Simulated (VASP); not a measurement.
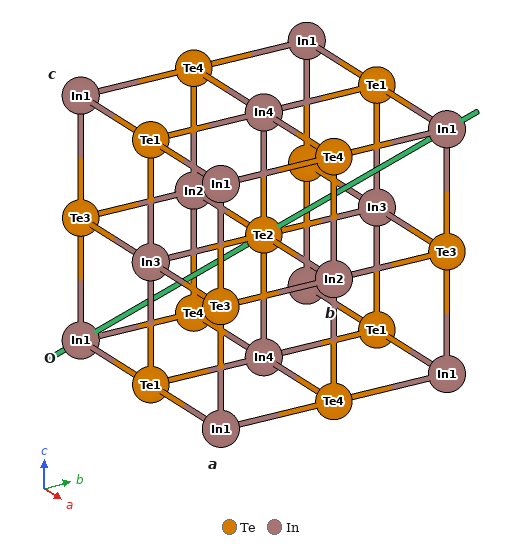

For InTe, an entry of the Crystallography Open Database, as set up for an electronic-structure calculation: the coloured rod is the axis of a symmetry operation of the crystal. Geometry calculated from the standardised cell; symmetry tolerance 0.002 Å.

a = 6.160 Å, b = 6.160 Å, c = 6.160 Å, α = 90.00°, β = 90.00°, γ = 90.00°.

```
atom       x       y       z
 Te1  0.5000  0.0000  0.0000
 In1  0.0000  0.0000  0.0000
 Te2  0.5000  0.5000  0.5000
 In2  0.0000  0.5000  0.5000
 Te3  0.0000  0.0000  0.5000
 In3  0.5000  0.0000  0.5000
 Te4  0.0000  0.5000  0.0000
 In4  0.5000  0.5000  0.0000
```

Take the operation x, y, z → z, x, y.

Question: What kind of operation is it, and where does it lie?

Answer: It is a 3-fold rotation, about the line along [1 1 1] through (1/2, 1/2, 1/2).

Question: Onto which atom does it carry each atom (up to whole multiples of a, b and c)?

Answer: Te1 → Te4, In1 → In1, Te2 → Te2, In2 → In3, Te3 → Te1, In3 → In4, Te4 → Te3, In4 → In2.

Timing: the PBE single point behind this (2 atoms in its input) needed 12 s of wall time on one MPI rank of AMD EPYC 9R45 (Zen 5). Command: `mpirun -np 1 vasp_std > vasp.out`. The host was shared with other jobs.
